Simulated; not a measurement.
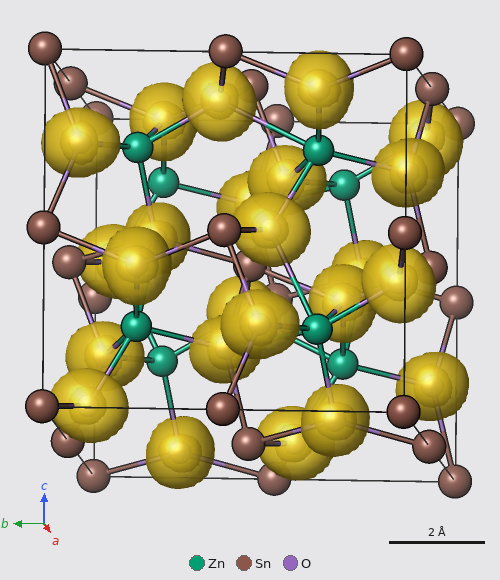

Figure 1: ZnSnO3. Isosurface of the ELF at 0.75 (yellow), seen at an oblique angle. Only the valence region is drawn (cores and ρ < 0.01 e/Å³ removed). Sticks mark near contacts.

Space group R3c; a structure from a database of computed crystals, not necessarily the ambient phase.

Method: DFT PBE, scalar-relativistic, plane waves, PAW.

In a PAW calculation such maps are meaningful between the atoms, not at the nuclei.

```yaml
crystal:
  lattice:
    - [0.00000, 6.16874, 4.73664]
    - [-5.34229, -3.08437, 4.73664]
    - [5.34229, -3.08437, 4.73664]
  atoms:
    - { symbol: Zn, position: [0.28340, 0.28340, 0.28340] }
    - { symbol: Zn, position: [0.28340, 0.78340, 0.78340] }
    - { symbol: Zn, position: [0.78340, 0.78340, 0.28340] }
    - { symbol: Zn, position: [0.78340, 0.28340, 0.78340] }
    - { symbol: Zn, position: [0.78340, 0.78340, 0.78340] }
    - { symbol: Zn, position: [0.78340, 0.28340, 0.28340] }
    - { symbol: Zn, position: [0.28340, 0.28340, 0.78340] }
    - { symbol: Zn, position: [0.28340, 0.78340, 0.28340] }
    - { symbol: Sn, position: [0.00186, 0.00186, 0.00186] }
    - { symbol: Sn, position: [0.00186, 0.50186, 0.50186] }
    - { symbol: Sn, position: [0.50186, 0.50186, 0.00186] }
    - { symbol: Sn, position: [0.50186, 0.00186, 0.50186] }
    - { symbol: Sn, position: [0.50186, 0.50186, 0.50186] }
    - { symbol: Sn, position: [0.50186, 0.00186, 0.00186] }
    - { symbol: Sn, position: [0.00186, 0.00186, 0.50186] }
    - { symbol: Sn, position: [0.00186, 0.50186, 0.00186] }
    - { symbol: O, position: [0.55334, 0.41002, 0.74998] }
    - { symbol: O, position: [0.55334, 0.91002, 0.24998] }
    - { symbol: O, position: [0.05334, 0.91002, 0.74998] }
    - { symbol: O, position: [0.05334, 0.41002, 0.24998] }
    - { symbol: O, position: [0.74998, 0.55334, 0.41002] }
    - { symbol: O, position: [0.74998, 0.05334, 0.91002] }
    - { symbol: O, position: [0.24998, 0.05334, 0.41002] }
    - { symbol: O, position: [0.24998, 0.55334, 0.91002] }
    - { symbol: O, position: [0.41002, 0.74998, 0.55334] }
    - { symbol: O, position: [0.41002, 0.24998, 0.05334] }
    - { symbol: O, position: [0.91002, 0.24998, 0.55334] }
    - { symbol: O, position: [0.91002, 0.74998, 0.05334] }
    - { symbol: O, position: [0.41002, 0.55334, 0.24998] }
    - { symbol: O, position: [0.41002, 0.05334, 0.74998] }
    - { symbol: O, position: [0.91002, 0.05334, 0.24998] }
    - { symbol: O, position: [0.91002, 0.55334, 0.74998] }
    - { symbol: O, position: [0.55334, 0.24998, 0.41002] }
    - { symbol: O, position: [0.55334, 0.74998, 0.91002] }
    - { symbol: O, position: [0.05334, 0.74998, 0.41002] }
    - { symbol: O, position: [0.05334, 0.24998, 0.91002] }
    - { symbol: O, position: [0.24998, 0.41002, 0.55334] }
    - { symbol: O, position: [0.24998, 0.91002, 0.05334] }
    - { symbol: O, position: [0.74998, 0.91002, 0.55334] }
    - { symbol: O, position: [0.74998, 0.41002, 0.05334] }
```

Question: Describe the localisation domains.

Answer: The ELF exceeds this value in 24 regions wrapped around O (the valence shell of each), counted in one cell of 40 atoms. Any copies at cell faces, edges or corners count once.

Values along the shortest contacts:
Zn–O (2.02 Å): the ELF peaks at about 0.85 in the valence shell of O, 0.6 Å from its nucleus, and is about 0.25 at the midpoint; no shared electron pair shows on this line. Sn–O (2.07 Å): the ELF peaks at about 0.80 in the valence shell of O, 0.6 Å from its nucleus, and is about 0.25 at the midpoint; no shared electron pair shows on this line.

Question: Metal or insulator at this level of theory?

Answer: It is gapped, with a Kohn–Sham gap of 2.5 eV on the k-point mesh, an upper bound to the gap of this method.

Timing: a run of the PBE single point behind this (40 atoms in its input) took 13 s of wall time on 4 threads of Arm Neoverse V2, with a peak memory of 1.3 GiB. Launch command: `dft run input.yaml --threads 4 --pin off --max-ram 10240MiB --backend cpu --events-out ev --progress --plain --runs-dir out`. The host was shared, so the time is rough. The program was a development build.
